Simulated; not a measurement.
Take the following structure.

```cif
data_structure
_symmetry_space_group_name_H-M 'P 1'
_symmetry_Int_Tables_number 1
_cell_length_a 3.8631
_cell_length_b 5.4579
_cell_length_c 37.8629
_cell_angle_alpha 90.000
_cell_angle_beta 90.000
_cell_angle_gamma 90.000
_cell_volume 798.32
loop_
_atom_site_label
_atom_site_type_symbol
_atom_site_fract_x
_atom_site_fract_y
_atom_site_fract_z
_atom_site_occupancy
S1 S 0.25000 0.61880 0.42596 1
S2 S 0.25000 0.23790 0.42597 1
Zr1 Zr 0.75000 0.42839 0.46570 1
S3 S 0.75000 0.92836 0.48695 1
S4 S 0.25000 0.42838 0.51305 1
Zr2 Zr 0.25000 0.92836 0.53430 1
S5 S 0.75000 0.11885 0.57403 1
S6 S 0.75000 0.73795 0.57404 1
```

Before looking at a picture, describe the arrangement of atoms.

The formula is ZrS3. One cell contains 2 Zr, 6 S, 8 atoms in all. Zr is surrounded by eight S at 2.64 to 2.85 Å. S takes two kinds of site: four a cell with two Zr and one S in a trigonal pyramidal arrangement (2.66 Å to Zr, 2.08 Å to S); two a cell with four Zr at 2.64 to 2.85 Å. The contacts within bonding distance build ZrS3 layers parallel to (001).

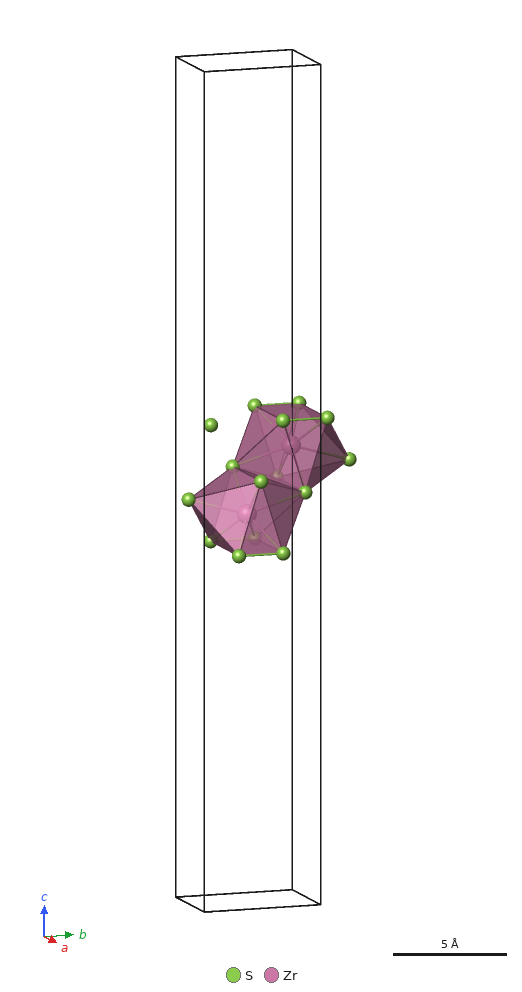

A polyhedral rendering, viewed slightly off an axis. One simulation cell is framed, with atoms on its boundary repeated. Some neighbours outside the box are added.

Its origin is a structure based on an entry of the Materials Project, from which, or from its relaxed cell, a slab was cut. The cell was then strained or its atoms displaced on purpose. The atoms were relaxed in a fixed cell with DFT PBE+D3(BJ), scalar-relativistic, plane waves, PAW.

The PBE+D3(BJ) relaxation behind this (8 atoms in its input) needed 86 s of wall time on 2 threads of Intel Xeon 6975P-C (Granite Rapids), with a peak memory of 1.4 GiB. The command was `dft run input.yaml --threads 2 --pin off --max-ram 5120MiB --backend cpu --events-out ev --progress --plain --runs-dir out`. The host was shared, and the program was a development build.
